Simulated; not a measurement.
**Run report: Ni$_{3}$Si, single-point calculation**

Ni$_{3}$Si (4 atoms in the cell), set up with DFT, PBE, plane waves, PAW.

The structure comes from a database or a generator, so it may or may not be a known phase. Figures and captions count atoms from 1; the log counts them from 0 in places.

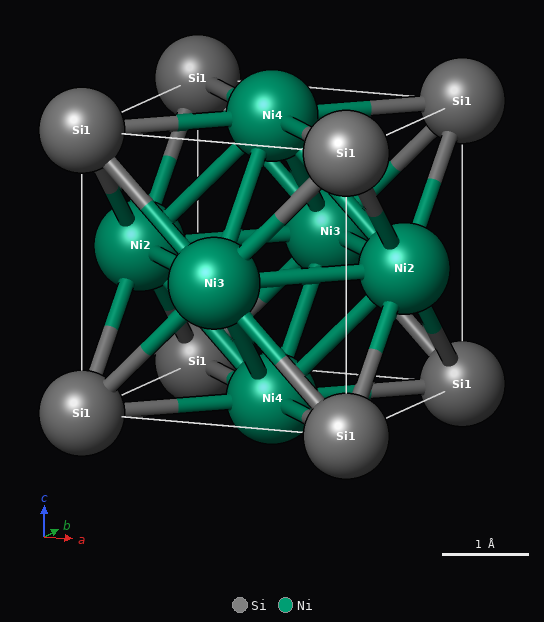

**Figure 1.** The structure as given in the input (ball-and-stick view of the cell of the calculation, seen slightly off an axis; atoms are numbered from 1 in the order of the input). An atom can appear more than once, as a periodic image. Near neighbours in the periodic cell (some may lie outside the picture): Si has 12 Ni at 2.38 Å; Ni has 8 Ni at 2.38 Å and 4 Si at 2.38 Å.

## Input
```yaml
crystal:
  lattice:
    - [3.3600400254, 0.0, 0.0]
    - [0.0, 3.3600400254, 0.0]
    - [0.0, 0.0, 3.3600400254]
  atoms:
    - { symbol: Si, position: [0.0, 0.0, 0.0] }
    - { symbol: Ni, position: [0.0, 0.5, 0.5] }
    - { symbol: Ni, position: [0.5, 0.0, 0.5] }
    - { symbol: Ni, position: [0.5, 0.5, 0.0] }
basis:
  ecutwfc: 30
kpoints:
  mp_grid: { grid: [14, 14, 14] }
hamiltonian:
  xc: pbe
scf:
  occupations: { method: gaussian, width: 0.1 }
  max_iter: 75
output:
  forces: true
  eigenvalues: true
  stress: true
```

Command:
```bash
dft run input.yaml --threads 1 --pin off --max-ram 2560MiB --backend cpu --events-out ev --progress --plain --runs-dir out
```

## Output
```
Error: inconsistent input (basis.ecutwfc, kpoints): the smallest per-k basis holds n_pw = 8 plane waves (k-point 114, counted from 0 among those solved) but the deck needs at least 30 band(s) per channel, and no run solves more bands than the smallest per-k basis has plane waves; raise basis.ecutwfc until the smallest per-k basis, which caps the automatic band count, holds at least 30 plane waves
```

## What the run reported

| quantity | value |
| --- | --- |
| outcome | refused by the program |
| space group (tolerance 0.01 Å) | Pm-3m (221) |
| hardware | 1 thread of Intel Xeon @ 2.50GHz (Skylake/Cascade Lake), 189 GiB of memory available, shared host |

This input holds a deliberate fault: a cutoff far too low (`basis.ecutwfc`). The plane-wave basis is far from complete, so energies, forces and above all the stress are wrong. The program refused the input: “inconsistent input (basis.ecutwfc, kpoints): the smallest per-k basis holds n_pw = 8 plane waves (k-point 114, counted from 0 among those solved) but the deck needs at least 30 band(s) per channel, and no run solves more bands than the smallest per-k basis has plane waves …”
